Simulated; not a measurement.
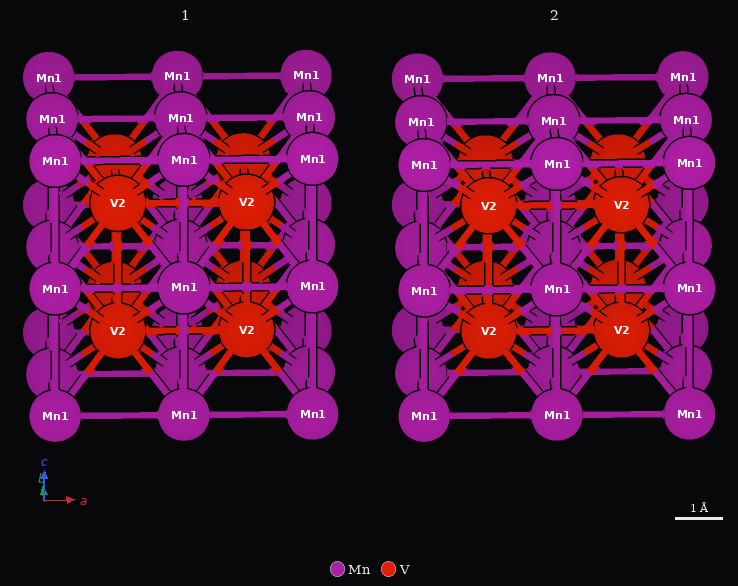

Two geometries of solid MnV (set up in Pm-3m): one is the relaxed structure, the other was perturbed away from it. Style: ball-and-stick. Shown: the cell of the calculation, repeated 2 × 2 × 2 with one cell outlined, from a free direction.

Method: DFT PBEsol, scalar-relativistic, plane waves, PAW. (plane-wave cutoff 420 eV; k-point mesh 18 × 18 × 18; occupations gaussian; smearing width 0.1 eV; no spin polarisation)

Which one is perturbed?

Structure 1 is the perturbed one. Biaxial strain in the a–b plane, −3.0 %, is applied. The c axis and the atoms are relaxed. Cell: a = b 2.837 → 2.752 Å (−3.0 %), c 2.837 → 2.883 Å (+1.6 %). Volume −4.4 %. No atom moves by more than 0.005 Å relative to the cell. Among the bonded contacts that change: Mn–Mn 2.837 → 2.752 to 2.883 Å, V–V 2.837 → 2.752 to 2.883 Å, Mn–V 2.457 → 2.422 Å. The space group (tolerance 0.01 Å) goes from Pm-3m (No. 221) to P4/mmm (No. 123). The energy rises by 41.5 meV per atom. Pressure: −0.1 GPa before, 13.3 GPa after. The principal stresses (compression positive) are 0.0 GPa along c and 20.0 GPa across it.

Limits of the set-up: an element that often carries a moment was run without spin polarisation.

Wall-clock times with 2 atoms in the input, where recorded: PBEsol single point, 5.5 s on one thread of Arm Neoverse V2; PBEsol cell relaxation, 20 s on one thread of AMD EPYC 9R45 (Zen 5). The times give a sense of scale, and aren't a controlled comparison. The hosts were shared, and the program was a development build.
